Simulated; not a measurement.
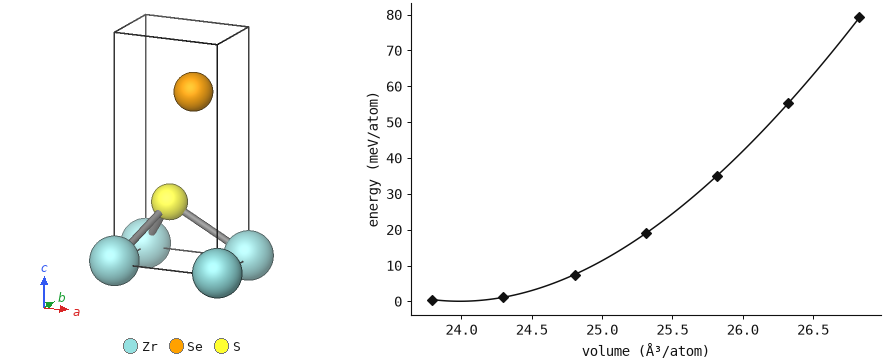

The figure shows the energy against volume for ZrSeS, space group P3m1 (No. 156). The conventional cell is drawn beside the plot.

Starting cell:
```
CELL_PARAMETERS angstrom
3.75002 0.00000 0.00000
-1.87501 3.24762 0.00000
0.00000 0.00000 6.23482
ATOMIC_POSITIONS crystal
Zr 0.00000 0.00000 0.01251
Se 0.66667 0.33333 0.75338
S 0.33333 0.66667 0.23411
```

Method: plane-wave DFT, no spin polarisation; energies at scaled volumes of the given cell, shape and fractions fixed, counted from the fit's minimum, third-order Birch-Murnaghan fit. Level: LDA.

k mesh 8×8×5; occupations Fermi–Dirac; smearing width 0.05 eV; potentials built-in PAW; wave cutoff 420 eV; density cutoff 1680 eV.

This calculation gives: equilibrium volume 23.99 Å³/atom and bulk modulus 91.4 GPa.

Now the level changes from LDA to r2SCAN. The second calculation uses wave cutoff 500.0 eV. Predict the effect.

The equilibrium volume rises from 23.99 to 25.30 Å³/atom (+5.5 %) and the bulk modulus falls from 91.4 to 85.9 GPa (−6.0 %).

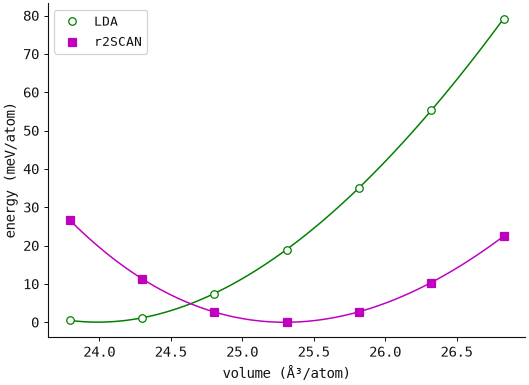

The two results together.

For both, limits of the calculation: the atomic fractions, and in a volume scan the shape, are frozen while scaling, which makes layered, chain and framework solids too stiff.

V0 and the bulk modulus come from third-order Birch–Murnaghan fits.

Wall times with 3 atoms in the input: LDA single point (7 runs), 3.2 to 5.1 s each; r2SCAN single point (7 runs), 7.3 to 9.9 s each; LDA equation of state, 27 s; r2SCAN equation of state, 57 s. They ran on one thread of Intel Xeon at 2.3 GHz. Each time covers all that its run computed. The hosts were shared, and the program was a development build.
